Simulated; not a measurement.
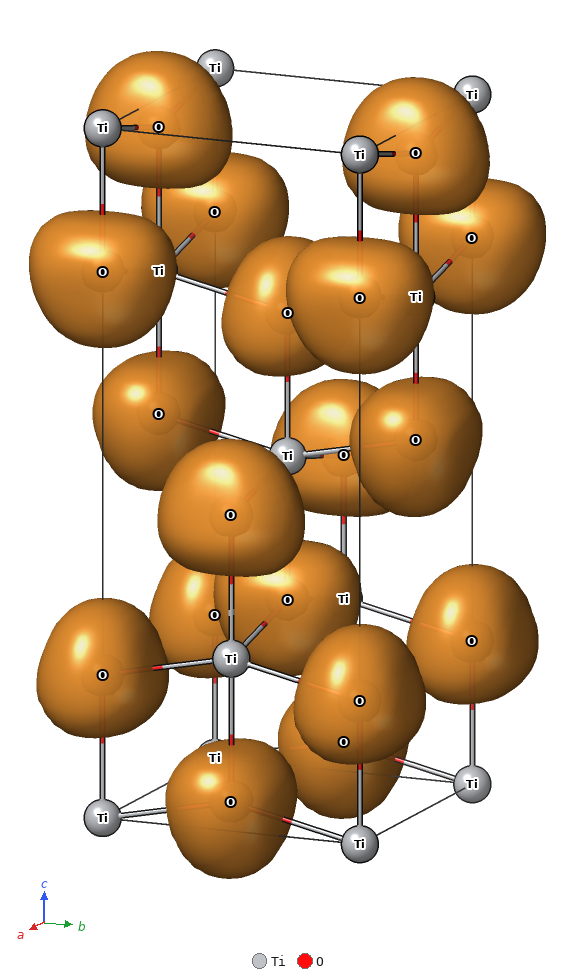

TiO2. Isosurface of the electron localisation function at 0.6 (orange), seen slightly off an axis. Core shells and regions of very low density are left out. Sticks mark near contacts.

Space group I4₁/amd.

Method: Kohn-Sham DFT of a periodic cell, PBEsol with D4, built-in PAW.

In a PAW calculation such maps are meaningful between the atoms, not at the nuclei.

The calculation's input:

```
crystal:
  lattice:
    - [-1.8921, 1.8921, 4.7573]
    - [1.8921, -1.8921, 4.7573]
    - [1.8921, 1.8921, -4.7573]
  atoms:
    - { symbol: Ti, position: [0.75, 0.25, 0.5] }
    - { symbol: Ti, position: [0.0, 0.0, 0.0] }
    - { symbol: O, position: [0.7919, 0.7919, 0.0] }
    - { symbol: O, position: [0.5419, 0.0419, 0.5] }
    - { symbol: O, position: [0.9581, 0.4581, 0.5] }
    - { symbol: O, position: [0.2081, 0.2081, 0.0] }
hamiltonian:
  xc: pbesol
  pseudopotentials: { kind: paw }
  dispersion: d4
kpoints:
  mp_grid: { grid: [10, 10, 10] }
scf:
  occupations: { method: fermi_dirac, width: 0.05 }
output:
  forces: true
  stress: true
  write_density: true
  write_potential: true
  elf: true
  volumetric_format: npy
relax:
  f_tol: 0.01
  max_steps: 40
  cell: { stress_tol: 0.05 }
```

Run with:

```sh
dft run input.yaml --threads 2 --pin off --max-ram 5632MiB --backend cpu --events-out ev --progress --plain --runs-dir out
```

Below, planes, directions and counts refer to the conventional cell (a = 3.76 Å, b = 3.76 Å, c = 9.50 Å, α = 90.00°, β = 90.00°, γ = 90.00°).

The fields are those of the relaxed geometry.

Q: What do the ELF domains correspond to?

A: The ELF exceeds this value in eight regions wrapped around O (the valence shell of each), counted in one cell of 12 atoms. Any copies at cell faces, edges or corners count once.

Values along some short contacts:
Ti–O (1.92 Å): the ELF peaks at about 0.80 in the valence shell of O, 0.6 Å from its nucleus, and is about 0.20 at the midpoint (no localised pair shows between them). Ti–O (1.98 Å): the ELF peaks at about 0.85 in the valence shell of O, 0.6 Å from its nucleus, and is about 0.20 at the midpoint; no shared electron pair shows on this line.

Q: Does the calculation give a band gap?

A: It is gapped, with a Kohn–Sham gap of 2.1 eV at the computed k-points, an upper bound to the gap of this method.

The PBEsol+D4 cell relaxation behind this (6 atoms in its input) took 1.7 min on 2 threads of Intel Xeon at 2.5 GHz (Skylake/Cascade Lake), with a peak memory of 0.54 GiB. The host was shared, and the program was a development build.
